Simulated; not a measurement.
## GeSe: 5 runs along one coordinate

System: GeSe (slab, 8 atoms in the cell).
Method: DFT PBE+D3(BJ), scalar-relativistic, plane waves, PAW, PAW set soft_1, no spin polarisation.

The 5 runs differ only in the geometry, by a shift of atoms along one path in a fixed cell. The shift s is measured from run 3: Ge5 moves along the Cartesian direction (0.00, 1.00, 0.00), and Se6, Se7 and Ge8 with it in fixed proportion. The structure derives from an entry of the Crystallography Open Database.

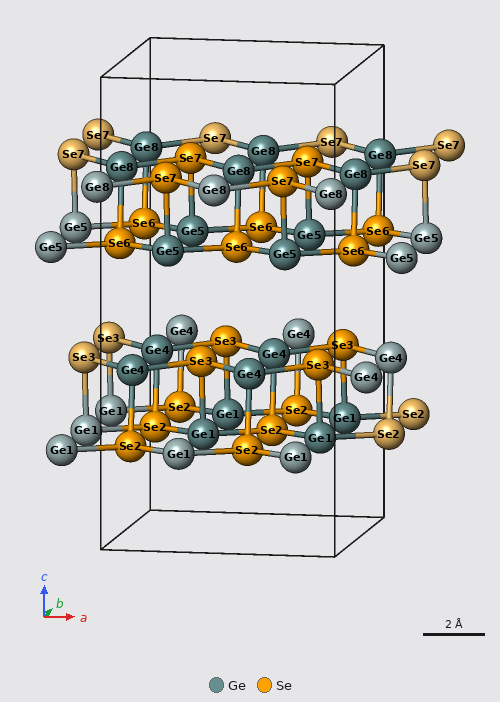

Figure 1. The structure of run 3 (ball-and-stick view of the 2 × 2 repeat of the cell, with the vacuum cut short, seen slightly off an axis; neighbours outside the cell are drawn fainter; atoms are numbered from 1 in the order of the input).

**Input of run 3**
```yaml
crystal:
  lattice:
    - [3.962857228, 0.0, 0.0]
    - [0.0, 4.2334887882, 0.0]
    - [0.0, 0.0, 22.7020386068]
  atoms:
    - { symbol: Ge, position: [0.75, 0.5989648957, 0.2021365151] }
    - { symbol: Se, position: [0.25, 0.0174857412, 0.198220084] }
    - { symbol: Se, position: [0.75, 0.5174857412, 0.3127921429] }
    - { symbol: Ge, position: [0.25, 0.0989648957, 0.3088757118] }
    - { symbol: Ge, position: [1.5, 1.3489648957, 0.480130021] }
    - { symbol: Se, position: [1.0, 0.7674857412, 0.4762135899] }
    - { symbol: Se, position: [1.5, 1.2674857412, 0.5907856488] }
    - { symbol: Ge, position: [1.0, 0.8489648957, 0.5868692177] }
basis:
  ecutwfc: 420
kpoints:
  mp_grid: { grid: [7, 6, 1] }
hamiltonian:
  xc: pbe
  pseudopotentials: { kind: paw, paw: { folder: soft_1 } }
  dispersion: d3bj
scf:
  occupations: { method: gaussian, width: 0.05 }
output:
  forces: true
  eigenvalues: true
efield:
  axis: 3
  dipole_correction: true
  ramp_width: 0.04
```

Command:
```bash
dft run input.yaml --threads 2 --pin off --max-ram 6144MiB --backend cpu --events-out ev --progress --plain --runs-dir out
```

Run 4 differs from it as follows:
```diff
-    - { symbol: Ge, position: [1.5, 1.3489648957, 0.480130021] }
-    - { symbol: Se, position: [1.0, 0.7674857412, 0.4762135899] }
-    - { symbol: Se, position: [1.5, 1.2674857412, 0.5907856488] }
-    - { symbol: Ge, position: [1.0, 0.8489648957, 0.5868692177] }
+    - { symbol: Ge, position: [1.5, 1.4739648957, 0.480130021] }
+    - { symbol: Se, position: [1.0, 0.8924857412, 0.4762135899] }
+    - { symbol: Se, position: [1.5, 1.3924857412, 0.5907856488] }
+    - { symbol: Ge, position: [1.0, 0.9739648957, 0.5868692177] }
```

**Results, with one run withheld**

```tsv
run	shift s of Ge5 (Å)	free energy per atom, from the lowest run given (meV)	gap on the mesh (eV)	force along the path (eV/Å)
1	−1.0584	4.36	1.18	0.000
2	−0.5292	3.64	1.19	0.020
3	0.0000	2.03	1.22	0.026
4	0.5292	?	?	?
5	1.0584	0.00	1.25	0.000
```

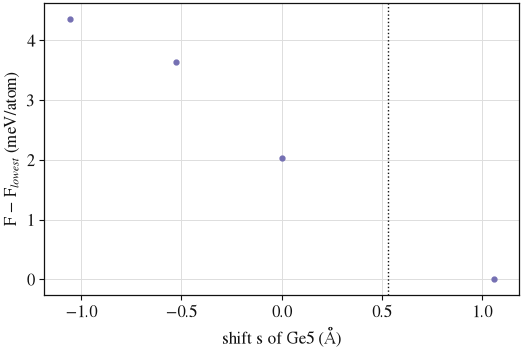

Figure 2. Free energy per atom of the runs given; the dotted line marks run 4.

Estimate the energy of run 4 from the others.

A quadratic polynomial in the coordinate, fitted to the 4 runs given, misses them by at most 0.28 meV per atom. With x = s + 0.1323, it reads F = 2.5214 − 2.12 x − 0.022723 x² (meV per atom). At run 4 it gives 1.11 meV per atom, and the run itself gives 0.57. The slope of the fit gives a force −dF/ds of 0.017 eV/Å along the path (summed over the atoms that move), and the printed forces give 0.017 eV/Å. The fit has no minimum inside this range. So low a polynomial doesn't follow these energies more closely. The gap on the mesh goes, without turning, from 1.18 eV in run 1 to 1.25 eV in run 5; run 4 has 1.24 eV. These are gaps of this functional on this mesh, which can miss the band edges; they aren't the measured gap.

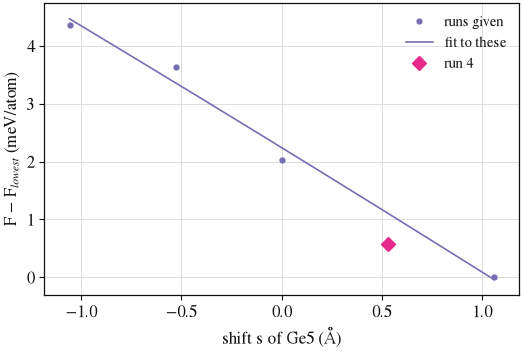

Figure 3. The fit and the withheld run.

**Output, shortened to warnings, some set-up lines, iterations and results (run 4)**
```
WARN: dispersion: an atom stands within reach of a switch of its C6 between two reference coordination numbers of its element: through that C6 alone, e_disp changes by 0.025 eV or more while the distances to its neighbours run over a stretch of 0.05 Å that contains this geometry (sites counted from 0 in the run's list of atoms or, in a supercell that it derives, in that cell's: here a list of 8) …
Basis set: ecut = 420 eV, 7421 PW (Γ), exchange–correlation on 54×60×320 points (8 copies of the dense FFT grid, shifted against one another)
Symmetry: 1 space group operations
k-points: 22 of 42 (time reversal used)
Initial density: superposition of atomic densities (neutral atoms: chi_scale 0, normalization atom)
[...]
SCF iter   1: F=—  HF=-39060.620808 eV  |F-HF|=—  |Δ(HF+E_count)|=         —  Δρ=1.78e-2  dr2=1.86e0  ethr=1.55e-3  p=-0.000 e·Å  D=-4.04e-6 V/Å  ΔV_dip=0.00 eV  …
SCF iter   2: F=—  HF=-39060.207134 eV  |F-HF|=—  |Δ(HF+E_count)|=   4.14e-1  Δρ=8.49e-3  dr2=2.53e-1  ethr=1.55e-3  p=-0.003 e·Å  D=-1.25e-3 V/Å  ΔV_dip=0.03 eV  …
SCF iter   3: F=—  HF=-39060.189978 eV  |F-HF|=—  |Δ(HF+E_count)|=   1.72e-2  Δρ=3.34e-3  dr2=6.48e-2  ethr=2.11e-4  p=-0.000 e·Å  D=-1.77e-4 V/Å  ΔV_dip=0.00 eV  …
SCF iter   4: F=—  HF=-39060.195952 eV  |F-HF|=—  |Δ(HF+E_count)|=   5.97e-3  Δρ=1.49e-3  dr2=6.59e-2  ethr=5.40e-5  p=-0.006 e·Å  D=-2.75e-3 V/Å  ΔV_dip=0.06 eV  …
SCF iter   5: F=—  HF=-39060.191280 eV  |F-HF|=—  |Δ(HF+E_count)|=   4.67e-3  Δρ=5.84e-4  dr2=4.46e-3  ethr=5.40e-5  p=-0.001 e·Å  D=-6.07e-4 V/Å  ΔV_dip=0.01 eV  …
SCF iter   6: F=—  HF=-39060.191618 eV  |F-HF|=—  |Δ(HF+E_count)|=   3.38e-4  Δρ=2.18e-4  dr2=2.46e-4  ethr=3.71e-6  p=-0.003 e·Å  D=-1.42e-3 V/Å  ΔV_dip=0.03 eV  …
SCF iter   7: F=—  HF=-39060.191859 eV  |F-HF|=—  |Δ(HF+E_count)|=   2.40e-4  Δρ=1.05e-4  dr2=3.05e-4  ethr=2.05e-7  p=0.000 e·Å  D=5.95e-5 V/Å  ΔV_dip=-0.00 eV  …
SCF iter   8: F=—  HF=-39060.191821 eV  |F-HF|=—  |Δ(HF+E_count)|=   3.73e-5  Δρ=3.68e-5  dr2=2.30e-5  ethr=2.05e-7  p=-0.003 e·Å  D=-1.51e-3 V/Å  ΔV_dip=0.03 eV  …
SCF iter   9: F=—  HF=-39060.191831 eV  |F-HF|=—  |Δ(HF+E_count)|=   9.60e-6  Δρ=1.50e-5  dr2=7.99e-7  ethr=1.92e-8  p=-0.003 e·Å  D=-1.20e-3 V/Å  ΔV_dip=0.03 eV  …
SCF iter  10: F=-39060.191832 eV  HF=-39060.191832 eV  |F-HF|=1.36e-7  |Δ(HF+E_count)|=   1.03e-6  Δρ=5.01e-6  dr2=9.95e-8  ethr=8.33e-11  p=-0.002 e·Å  D=-1.18e-3 V/Å  …
SCF 1 converged in 10 iterations: F = -39060.191832 eV  dr2 = 9.95e-8
SCF converged after 10 iterations
Free energy (F): -39060.191832 eV
Harris-Foulkes:  -39060.191832 eV  (|F-HF|=1.36e-7)
Internal energy: -39060.191832 eV  (E = F + TS)
E sigma→0 (E₀):  -39060.191832 eV
Fermi energy:    2.205014 eV
Dipole field:    D = -0.001135 V/Å  (p = -0.002390 e·Å, saw-weighted, corrected)
Work function:   Φ+ = 4.0502 eV   Φ− = 4.0244 eV
Levels:          The Fermi level and band energies are counted from a zero that moves with the ramp; work functions are not
--- Per-component energies (eV) ---
  E_band       = -2903.755030
  E_kinetic    = 803.666045
  E_local      = -87779.654882  (includes V_loc(G=0)·N_el)
  E_nonlocal   = -567.884030
  E_hartree    = 43565.370569
  E_xc         = -627.157993
  E_vxc        = -620.299561  (∫ρ·V_xc dr)
  E_paw        = -16546.442336  (= ΣΔE_a)
  E_vpaw       = -1870.313877  (= ΣTr[D̂ρ^β])
  E_aug_tail   = -0.001487  (compensation charges beyond the density's cutoff)
  E_efield     = 0.000001  (sawtooth field / dipole correction)
  E_vefield    = 0.000003  (∫n·V_field dr)
  E_ewald      = 22094.115593
  E_disp       = -2.203314  (pairwise vdW)
  E_smearing   = -0.000000  (= −TS)
  E_closure    = -0.000000  (closes the sum)
  Σ components = -39060.191832   (vs F -39060.191832, Δ=0.00e0)
--- Forces (eV/Å), atoms counted from 1 ---
  atom   1  Ge     0.00201628     0.01837976    -0.00771342
  atom   2  Se    -0.00639548    -0.01975212    -0.03388006
  atom   3  Se    -0.00297823     0.00344776     0.11199150
  atom   4  Ge    -0.00572813    -0.01864826     0.17185864
  atom   5  Ge     0.01386283     0.01218323    -0.16264620
  atom   6  Se    -0.00345808     0.00129739    -0.10411541
  atom   7  Se     0.00399494    -0.00802697     0.02459313
  atom   8  Ge    -0.00131186     0.01109791    -0.00010593
  max |Σ_I F_I| component: 2.13e-5 eV/Å
```

Cost: 5 timed runs behind this (PBE+D3(BJ) single point; inputs of 8 atoms) needed 35 to 37 s of wall time each (median 36 s), on 2 threads of Arm Neoverse V2. The hosts were shared, so the times are rough. The program was a development build.
